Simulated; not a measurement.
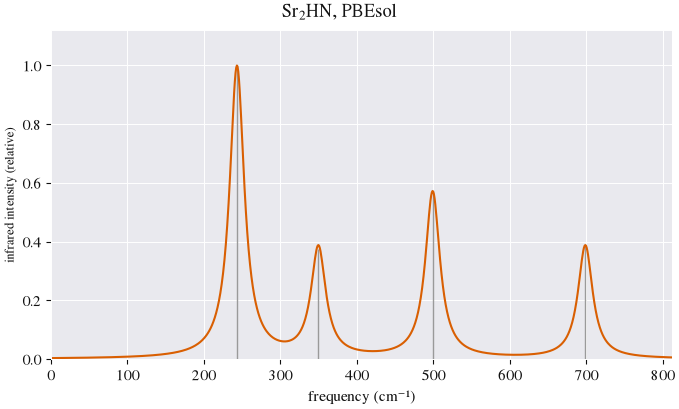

The picture above shows the infrared spectrum of the zone-centre phonons for Sr₂HN, space group R-3m (No. 166). Lines are broadened by Lorentzians of 23 cm⁻¹ full width; the spectrum is scaled to its strongest line. These are zero-field (TO) frequencies; inactive modes don't show.

The given structure:
```
Sr H N
1.0
     1.88310    1.08721    6.24303
    -1.88310    1.08721    6.24303
     0.00000   -2.17441    6.24303
Sr H N
2 1 1
Direct
  0.76096 0.76096 0.76096
  0.23904 0.23904 0.23904
  0.00000 0.00000 0.00000
  0.50000 0.50000 0.50000
```

Method: perturbation theory at the zone centre of a relaxed insulator, optical modes (intensities summed over a level), dielectric tensors and Born charges, a negative frequency is imaginary, spin-unpolarised plane waves. Level: PBEsol.

periodic directions 3; potentials PAW; wave cutoff 420 eV; k mesh 6×6×6.

**Which are the strongest infrared lines?**

The strongest infrared line is at 243.2 cm⁻¹, followed by 499.1 (57 % of it), 698.6 (39 % of it) and 349.6 (37 % of it).

Cost: the PBEsol phonon run behind this took 89 s of wall time on 2 threads of Arm Neoverse V1, with a peak memory of 0.73 GiB. The command was `dft run input.yaml --threads 2 --pin off --max-ram 2211MiB --backend cpu --events-out ev --progress --plain --runs-dir out`. The host was shared, and the program was a development build.
